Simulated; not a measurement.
# Run report: Ni₃O₄, band-structure calculation (part 1 of 2)

The run: band-structure calculation of Ni₃O₄ (Cmmm, 7 atoms in the cell). Method and program: DFT PBEsol, scalar-relativistic, plane waves, PAW, spin-polarised.

The structure comes from a database or a generator, so it may or may not be a known phase. Figures and captions count atoms from 1; the log counts them from 0 in places.

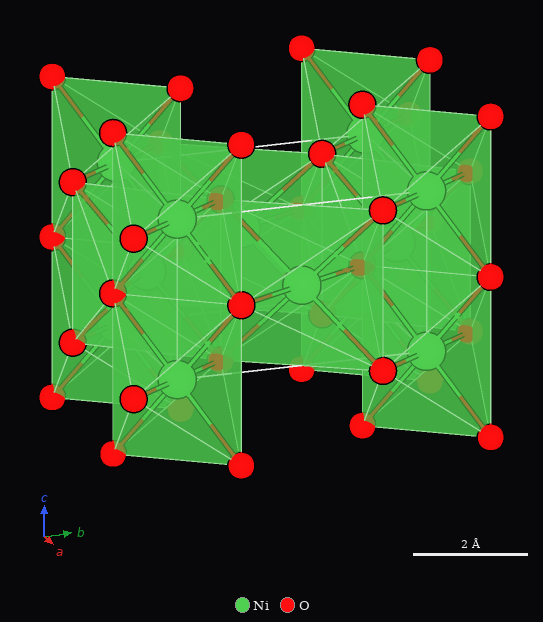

Fig. 1: The structure as given in the input (polyhedral view of the cell of the calculation, seen slightly off an axis; polyhedra are completed across the faces of the cell). An atom can appear more than once, as a periodic image.

**Input file**
```yaml
crystal:
  lattice:
    - [3.004820763, -4.057710218, 0.0]
    - [3.004820763, 4.057710218, 0.0]
    - [0.0, 0.0, 2.8952391029]
  atoms:
    - { symbol: Ni, position: [0.5, 0.0, 0.5], spin: 1.47 }
    - { symbol: Ni, position: [0.0, 0.5, 0.5], spin: 1.47 }
    - { symbol: Ni, position: [0.0, 0.0, 0.0], spin: -0.12 }
    - { symbol: O, position: [0.7931948875, 0.7931948875, 0.5] }
    - { symbol: O, position: [0.2068051125, 0.2068051125, 0.5] }
    - { symbol: O, position: [0.2311481089, 0.7688518911, 0.0], spin: 0.2 }
    - { symbol: O, position: [0.7688518911, 0.2311481089, 0.0], spin: 0.2 }
basis:
  ecutwfc: 420
kpoints:
  mp_grid: { grid: [8, 8, 14] }
  band_path:
    path:
      - [[0.0, 0.0, 0.0], [-0.5, 0.5, 0.0], [-0.38709294, 0.61290706, 0.0]]
      - [[0.38709294, 0.38709294, 0.0], [0.0, 0.0, 0.0], [0.0, 0.0, 0.5], [0.38709294, 0.38709294, 0.5]]
      - [[-0.38709294, 0.61290706, 0.5], [-0.5, 0.5, 0.5], [-0.5, 0.5, 0.0]]
      - [[0.0, 0.0, 0.0], [0.0, 0.5, 0.0], [0.0, 0.5, 0.5], [0.0, 0.0, 0.5], [-0.5, 0.5, 0.5]]
    npoints: 14
hamiltonian:
  xc: pbesol
scf:
  occupations: { method: gaussian, width: 0.1 }
  n_extra_bands: 17
output:
  forces: true
  stress: true
  eigenvalues: true
  populations: true
  dos: { projected: true, de: 0.02, nscf_kmesh: { grid: [10, 10, 17] } }
  bader: true
  write_density: true
  write_potential: true
  elf: true
  volumetric_format: npy
magnetization:
  spin_polarized: true
```

Command:
```bash
dft run input.yaml --threads 1 --pin off --max-ram 2560MiB --backend cpu --events-out ev --progress --plain --runs-dir out
```

**The program's output**
```
scf.n_extra_bands = 17 over 39 filled bands (N_el = 78.0): the run solves 56 bands
Engine: dft, x86_64-unknown-linux-gnu
Pseudopotentials: kind: paw
Pseudopotential: Ni, paw, valence charge 18, recommended cutoff 420 eV (normal), Ni.paw
Pseudopotential: O, paw, valence charge 6, recommended cutoff 420 eV (normal), O.paw
Functional definition: PBEsol
  exchange = pbesol_x
  correlation = pbesol_c
Crystal: 7 atoms, lattice volume = 70.602 Å³
Basis set: ecut = 420 eV, 1379 PW (Γ), exchange–correlation on 72×72×40 points (8 copies of the dense FFT grid, shifted against one another)
Bands: 56, of which v1, the nominal top of the filled ones, is band 39 counted from 1 (38 counted from 0)
Symmetry: 8 space group operations
Space group: Cmmm (ITA 65), of the structure as read, at distance tolerance 4.1e-5 Å
Magnetic group: BNS 65.481 (UNI 579), of the structure as read, at distance tolerance 4.1e-5 Å
k-points: 168 of 896
Non-local potential: Ni, projectors of the file, l = 0: 3, l = 1: 2, l = 2: 3, l = 3: 1
Non-local potential: O, projectors of the file, l = 0: 2, l = 1: 2, l = 2: 1
PAW form: soft (Blöchl's): semilocal exchange-correlation on the pseudo side does not see the compensation charge
PAW frozen core: Ni, regenerated for the run's functional, and the local potential with it (the file was generated under x = pbe(κ = 0.804, μ = 0.2195149727645171), c = pbe(β = 0.06672455060314922))
PAW frozen core: O, regenerated for the run's functional, and the local potential with it (the file was generated under x = pbe(κ = 0.804, μ = 0.2195149727645171), c = pbe(β = 0.06672455060314922))
PAW one-centre angular grid: Ni, 590 points (default); XC on 64 Gauss nodes
PAW one-centre angular grid: O, 110 points (default); XC on 64 Gauss nodes
Initial density: superposition of atomic densities (chi_scale 0.1, normalization cell, long waves kept (reshape's long-wave potential 0.08 eV rms))
Starting moments: Σ|m| = 3.46 μB on 5 of 7 sites
Initial wavefunctions: pseudopotential atomic-orbital guess
Functional: x = pbesol(κ = 0.804, μ = 0.12345679012345678), c = pbesol(β = 0.046)
SCF iter   1: F=—  HF=-19650.076041 eV  |F-HF|=—  |Δ(HF+E_count)|=         —  Δρ=1.48e-1 (↑8.90e-2 ↓1.48e-1)  dr2=2.82e1  dr2_m=9.41e-1  M=2.132 μB ∫|m|=2.290 μB  β_m=0.30  ethr=3.10e-3  ⟨swp⟩=5.3  Hψ=67949  notcnv=0  defer=968
Mixer restart at iter 1: flushing history
preconditioner: auto → Kerker (q_TF=auto, 2.774 Å⁻¹)  [metal: Δε(μ)=0.002 eV  Ē_g=14.958 eV  σ=0.100 eV  W_gap=0.01  n_scr=30 (ndim 8)  ℏωp=32.5 eV  f_vac=0.086  D(μ)=3.94/eV (n_scr^D=36)]
spin=Collinear: Kerker preconditioning applied to the charge; magnetization (m = ρ↑ − ρ↓) channel mixes plain (no charge-response kernel on spin).
SCF iter   2: F=—  HF=-19650.506439 eV  |F-HF|=—  |Δ(HF+E_count)|=   4.30e-1  Δρ=5.79e-2 (↑3.43e-2 ↓5.79e-2)  dr2=4.08e0  dr2_m=2.73e-1  M=2.268 μB ∫|m|=2.519 μB  β_m=0.37  ethr=3.10e-3  ⟨swp⟩=3.2  Hψ=38207  notcnv=0  defer=3866
SCF iter   3: F=—  HF=-19651.678257 eV  |F-HF|=—  |Δ(HF+E_count)|=    1.17e0  Δρ=3.41e-2 (↑1.90e-2 ↓3.41e-2)  dr2=1.54e0  dr2_m=1.18e-1  M=2.213 μB ∫|m|=2.440 μB  β_m=0.50  ethr=3.10e-3  ⟨swp⟩=2.3  Hψ=23931  notcnv=0  defer=3654
SCF iter   4: F=—  HF=-19652.740365 eV  |F-HF|=—  |Δ(HF+E_count)|=    1.06e0  Δρ=1.37e-2 (↑1.37e-2 ↓1.15e-2)  dr2=4.46e-1  dr2_m=1.31e-2  M=2.134 μB ∫|m|=2.363 μB  β_m=0.75  ethr=1.98e-3  ⟨swp⟩=2.0  Hψ=23814  notcnv=0  defer=3657
SCF iter   5: F=—  HF=-19652.882804 eV  |F-HF|=—  |Δ(HF+E_count)|=   1.42e-1  Δρ=6.18e-3 (↑5.77e-3 ↓6.18e-3)  dr2=1.39e-1  dr2_m=5.75e-4  M=2.107 μB ∫|m|=2.338 μB  β_m=0.88  ethr=5.71e-4  ⟨swp⟩=2.2  Hψ=31135  notcnv=0  defer=3559
SCF iter   6: F=—  HF=-19652.884426 eV  |F-HF|=—  |Δ(HF+E_count)|=         —  Δρ=9.30e-3 (↑7.27e-3 ↓9.30e-3)  dr2=1.63e-1  dr2_m=9.50e-4  M=2.081 μB ∫|m|=2.345 μB  β_m=0.88  ethr=1.78e-4  ⟨swp⟩=2.1  Hψ=33327  notcnv=0  defer=3550
Mixer restart at iter 6: flushing history
SCF iter   7: F=—  HF=-19652.952825 eV  |F-HF|=—  |Δ(HF+E_count)|=   6.84e-2  Δρ=2.06e-2 (↑1.71e-2 ↓2.06e-2)  dr2=6.19e-1  dr2_m=3.18e-3  M=2.139 μB ∫|m|=2.333 μB  β_m=0.58  ethr=1.78e-4  ⟨swp⟩=3.0  Hψ=37619  notcnv=0  defer=3430  recentre
SCF iter   8: F=—  HF=-19652.861639 eV  |F-HF|=—  |Δ(HF+E_count)|=   9.12e-2  Δρ=1.79e-3 (↑1.46e-3 ↓1.79e-3)  dr2=2.28e-2  dr2_m=7.52e-5  M=2.094 μB ∫|m|=2.343 μB  β_m=0.79  ethr=1.78e-4  ⟨swp⟩=2.9  Hψ=36258  notcnv=0  defer=3473
SCF iter   9: F=—  HF=-19652.865289 eV  |F-HF|=—  |Δ(HF+E_count)|=   3.65e-3  Δρ=4.11e-3 (↑1.64e-3 ↓4.11e-3)  dr2=1.87e-2  dr2_m=1.65e-3  M=2.061 μB ∫|m|=2.299 μB  β_m=0.63  ethr=2.92e-5  ⟨swp⟩=2.4  Hψ=29243  notcnv=0  defer=3461
SCF iter  10: F=—  HF=-19652.861912 eV  |F-HF|=—  |Δ(HF+E_count)|=   3.38e-3  Δρ=1.39e-3 (↑1.32e-3 ↓1.39e-3)  dr2=3.62e-3  dr2_m=9.89e-5  M=2.069 μB ∫|m|=2.330 μB  β_m=0.61  ethr=2.40e-5  ⟨swp⟩=2.5  Hψ=28737  notcnv=0  defer=3469
SCF iter  11: F=—  HF=-19652.862612 eV  |F-HF|=—  |Δ(HF+E_count)|=   7.00e-4  Δρ=9.10e-4 (↑6.53e-4 ↓9.10e-4)  dr2=1.21e-3  dr2_m=2.53e-5  M=2.064 μB ∫|m|=2.324 μB  β_m=0.72  ethr=4.63e-6  ⟨swp⟩=2.3  Hψ=23715  notcnv=0  defer=3474
SCF iter  12: F=—  HF=-19652.862978 eV  |F-HF|=—  |Δ(HF+E_count)|=   3.66e-4  Δρ=8.53e-4 (↑1.55e-4 ↓8.53e-4)  dr2=5.11e-4  dr2_m=1.29e-4  M=2.069 μB ∫|m|=2.331 μB  β_m=0.86  ethr=1.55e-6  ⟨swp⟩=1.8  Hψ=20960  notcnv=0  defer=3476
SCF iter  13: F=—  HF=-19652.863004 eV  |F-HF|=—  |Δ(HF+E_count)|=   2.51e-5  Δρ=1.34e-4 (↑7.98e-5 ↓1.34e-4)  dr2=2.53e-5  dr2_m=1.38e-6  M=2.072 μB ∫|m|=2.332 μB  β_m=0.89  ethr=6.55e-7  ⟨swp⟩=1.9  Hψ=21331  notcnv=0  defer=3477
SCF iter  14: F=—  HF=-19652.863016 eV  |F-HF|=—  |Δ(HF+E_count)|=   1.25e-5  Δρ=1.08e-4 (↑6.17e-5 ↓1.08e-4)  dr2=1.39e-5  dr2_m=7.17e-7  M=2.073 μB ∫|m|=2.332 μB  β_m=0.94  ethr=3.24e-8  ⟨swp⟩=2.0  Hψ=25854  notcnv=0  defer=3477
SCF iter  15: F=—  HF=-19652.863017 eV  |F-HF|=—  |Δ(HF+E_count)|=   1.23e-6  Δρ=2.96e-5 (↑1.49e-5 ↓2.96e-5)  dr2=6.22e-7  dr2_m=1.55e-7  M=2.074 μB ∫|m|=2.333 μB  β_m=0.97  ethr=1.79e-8  ⟨swp⟩=2.0  Hψ=24036  notcnv=0  defer=3477
SCF iter  16: F=—  HF=-19652.863018 eV  |F-HF|=—  |Δ(HF+E_count)|=   3.98e-7  Δρ=2.78e-5 (↑1.18e-5 ↓2.78e-5)  dr2=5.79e-7  dr2_m=1.27e-7  M=2.075 μB ∫|m|=2.334 μB  β_m=0.99  ethr=7.98e-10  ⟨swp⟩=2.0  Hψ=24571  notcnv=0  defer=3477
SCF iter  17: F=—  HF=-19652.863018 eV  |F-HF|=—  |Δ(HF+E_count)|=   2.33e-8  Δρ=1.22e-5 (↑5.59e-6 ↓1.22e-5)  dr2=6.16e-8  dr2_m=3.70e-8  M=2.075 μB ∫|m|=2.334 μB  β_m=0.99  ethr=7.42e-10  ⟨swp⟩=2.1  Hψ=20994  notcnv=0  defer=3477
SCF iter  18: F=—  HF=-19652.863018 eV  |F-HF|=—  |Δ(HF+E_count)|=   8.47e-9  Δρ=5.96e-6 (↑2.42e-6 ↓5.96e-6)  dr2=1.30e-8  dr2_m=9.86e-9  M=2.075 μB ∫|m|=2.334 μB  β_m=1.00  ethr=7.90e-11  ⟨swp⟩=2.0  Hψ=25734  notcnv=0  defer=3477
SCF iter  19: F=-19652.863018 eV  HF=-19652.863018 eV  |F-HF|=1.98e-8  |Δ(HF+E_count)|=   1.89e-8  Δρ=4.65e-6 (↑1.61e-6 ↓4.65e-6)  dr2=2.10e-8  dr2_m=1.87e-9  M=2.076 μB ∫|m|=2.335 μB  ethr=1.66e-11  ⟨swp⟩=12.7  Hψ=149787  notcnv=0
SCF 1 converged in 19 iterations: F = -19652.863018 eV  dr2 = 2.10e-8
  greatest PAW one-centre occupation: 1.002 electrons in one spin orbital (limit 2), on the Ni atom at site 1 (counted from 0), in its partial waves of l = 1
Symmetry: 4 space group operations
k-points: 272 of 896
Initial density: read from a saved state, or passed on in memory by an earlier SCF of this step, an earlier step, the calling program or the single point that the run made first
Starting moments: Σ|m| = 3.46 μB on 5 of 7 sites; this step starts from the density that it was given
Initial wavefunctions: those read from a saved state, or passed on in memory by an earlier step or the calling program
iter 1 solved again at ethr=2.69e-11 eV; its pass at ethr=1.28e-6 eV (dr2=2.10e-8 eV) is discarded
SCF iter   1: F=—  HF=-19652.863018 eV  |F-HF|=—  |Δ(HF+E_count)|=         —  Δρ=4.65e-6 (↑1.61e-6 ↓4.65e-6)  dr2=2.10e-8  dr2_m=1.87e-9  M=2.076 μB ∫|m|=2.335 μB  ethr=2.69e-11  ⟨swp⟩=1.0  Hψ=118587  notcnv=0
preconditioner: auto → Kerker (q_TF=auto, 2.774 Å⁻¹)  [metal: Δε(μ)=0.004 eV  Ē_g=15.087 eV  σ=0.100 eV  W_gap=0.02  n_scr=30 (ndim 8)  ℏωp=32.5 eV  f_vac=0.124  D(μ)=5.01/eV (n_scr^D=56)]
spin=Collinear: Kerker preconditioning applied to the charge; magnetization (m = ρ↑ − ρ↓) channel mixes plain (no charge-response kernel on spin).
SCF iter   2: F=—  HF=-19652.863018 eV  |F-HF|=—  |Δ(HF+E_count)|=   1.95e-7  Δρ=5.01e-5 (↑2.15e-5 ↓5.01e-5)  dr2=3.18e-6  dr2_m=1.39e-7  M=2.075 μB ∫|m|=2.334 μB  β_m=0.30  ethr=2.69e-11  ⟨swp⟩=1.1  Hψ=104447  notcnv=0
SCF iter   3: F=—  HF=-19652.863018 eV  |F-HF|=—  |Δ(HF+E_count)|=   1.37e-7  Δρ=6.76e-5 (↑4.21e-5 ↓6.76e-5)  dr2=6.50e-6  dr2_m=1.30e-7  M=2.076 μB ∫|m|=2.335 μB  β_m=0.21  ethr=2.69e-11  ⟨swp⟩=1.2  Hψ=87677  notcnv=0
SCF iter   4: F=-19652.863018 eV  HF=-19652.863018 eV  |F-HF|=6.72e-8  |Δ(HF+E_count)|=   3.29e-7  Δρ=5.93e-6 (↑2.68e-6 ↓5.93e-6)  dr2=7.21e-8  dr2_m=2.08e-9  M=2.076 μB ∫|m|=2.335 μB  ethr=2.69e-11  ⟨swp⟩=1.2  Hψ=83027  notcnv=0
SCF 2 converged in 4 iterations: F = -19652.863018 eV  dr2 = 7.21e-8
WARN: an SCF from ferrimagnetic starting moments (-1.47, 1.47, -0.12, 0.00, 0.00, 0.20, 0.20 Bohr magnetons, atom by atom) was not made, by what the run has read of turns of its moments that order reads lower: the deck asks for what bars it, or types moments that do (magnetization.spin_polarized, in the input reference, names some of the keys), or the run goes by scf.lower_state_search: light, the default, which as a rule tries one only behind a close that has lost an order of both signs, or on which an open d or half-filled 4f shell of a PAW file has lost a moment that was set nearer to Hund's than to what is left; or, under a Hubbard U, one that names an f shell that the input leaves bare beside given moments, or a larger moment for a shell of low spin that is given one. standard, with a start from the atoms, tries one behind each close (in a relaxation, ahead of its steps or at their end). To set out from that order, type those moments (crystal.atoms[].spin; where shells were raised to Hund's moment, beside crystal.symmetry.detect: false) under scf.lower_state_search: light. The bands of the close that named these starting moments, or of the one ahead of a search that led to it (under cold or Methfessel-Paxton smearing those of the Gaussian ahead of it) read a cost of -621.87 meV for the turn to them, carried on from a small turn (-621.87 by the pairs of d shells alone)
NSCF: frozen V_eff on 158 k-points
NSCF: frozen V_eff on 279 k-points
SCF converged after 19 iterations
Magnetization: 2.0756 μB (40.0378 up, 37.9622 down)
Absolute magnetization: 2.3353 μB (∫|ρ↑−ρ↓|, with the PAW one-centre terms)
Spin contamination: 0.1041 ħ² per cell (⟨S²⟩ above its minimum at these occupations)
Per-site moments (μB) at R_I (Å): [(0.9098132881482822, 0.8437251480462845), (0.9098132881482816, 0.8437251480462845), (-0.11071955284019636, 0.7737939357677983), (0.03365450518582086, 0.7870231191443753), (0.0336545051858208, 0.7870231191443752), (0.10876528375472984, 0.7737939357677983), (0.10876528375472966, 0.7737939357677983)]
Free energy (F): -19652.863018 eV
Harris-Foulkes:  -19652.863018 eV  (|F-HF|=1.98e-8)
Internal energy: -19652.837957 eV  (E = F + TS)
E sigma→0 (E₀):  -19652.850487 eV
Entropy (-TS):   -0.025061 eV (-3.580 meV/atom)
Fermi energy:    10.879540 eV
```

Run time: the PBEsol single point behind this (7 atoms in its input) took 13 min (wall time) on one thread of Intel Xeon at 2.5 GHz (Skylake/Cascade Lake), with a peak memory of 1.5 GiB. The host was shared, so the time is rough. The program was a development build.
